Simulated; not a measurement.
System: CuPd, space group Pm-3m (No. 221).

Input of the run:
```
crystal:
  lattice:
    - [2.9304415474, 0.0, 0.0]
    - [0.0, 2.9304415474, 0.0]
    - [0.0, 0.0, 2.9304415474]
  atoms:
    - { symbol: Cu, position: [0.0, 0.0, 0.0] }
    - { symbol: Pd, position: [0.5, 0.5, 0.5] }
basis:
  ecutwfc: 420
kpoints:
  mp_grid: { grid: [14, 14, 14] }
hamiltonian:
  xc: lda
scf:
  occupations: { method: fermi_dirac, width: 0.15 }
output:
  forces: true
  stress: true
  eigenvalues: true
elastic:
  mode: relaxed_ion
  amplitude: 0.005
```

Run as:
```bash
dft run input.yaml --threads 1 --pin off --max-ram 3072MiB --backend cpu --events-out ev --progress --plain --runs-dir out
```

Computed with an electronic-structure code: elastic stress-strain coefficients at zero temperature from small strains of the given cell, Voigt order xx yy zz yz xz xy, Cartesian axes of the cell vectors; plane waves with PAW datasets, Γ-centred k mesh. Level: LDA, no spin polarisation.

wave cutoff 420 eV; k mesh 14×14×14; occupations Fermi–Dirac; smearing width 0.15 eV; ions relaxed; strain amplitude 0.005.

What does the calculation give for the Young's modulus as a surface whose radius and colour give its value in each direction?

Over all directions E runs from 47 to 299 GPa, a ratio of 6.3, a strong anisotropy. E is 47 GPa along x, y and z alike, and 299 GPa along the body diagonal x + y + z. The Hill averages are K = 206 GPa and G = 56 GPa, Poisson's ratio 0.38; K/G = 3.70, above Pugh's empirical 1.75, a sign of ductile behaviour in a metal.

Stiffness matrix C (GPa), Voigt order:
|  | xx | yy | zz | yz | xz | xy |
| --- | --- | --- | --- | --- | --- | --- |
| xx | 227.6 | 195.2 | 195.2 | 0.0 | 0.0 | 0.0 |
| yy | 195.2 | 227.6 | 195.2 | 0.0 | 0.0 | 0.0 |
| zz | 195.2 | 195.2 | 227.6 | 0.0 | 0.0 | 0.0 |
| yz | 0.0 | 0.0 | 0.0 | 118.8 | 0.0 | 0.0 |
| xz | 0.0 | 0.0 | 0.0 | 0.0 | 118.8 | 0.0 |
| xy | 0.0 | 0.0 | 0.0 | 0.0 | 0.0 | 118.8 |

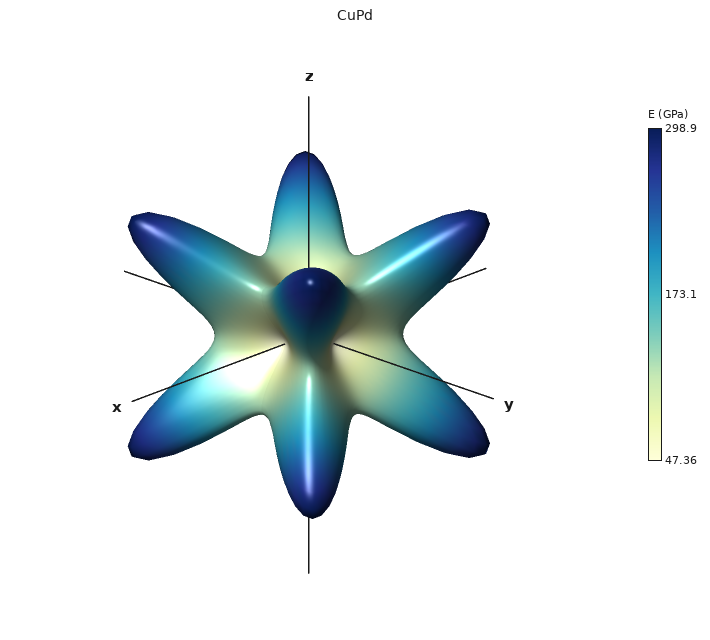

Limits of the calculation: metal sensitive to the k mesh.

Run time: the LDA elastic-constant run behind this (2 atoms in its input) needed 79 s on one thread of Arm Neoverse V1, with a peak memory of 0.5 GiB. The host was shared with other jobs. The program was a development build.
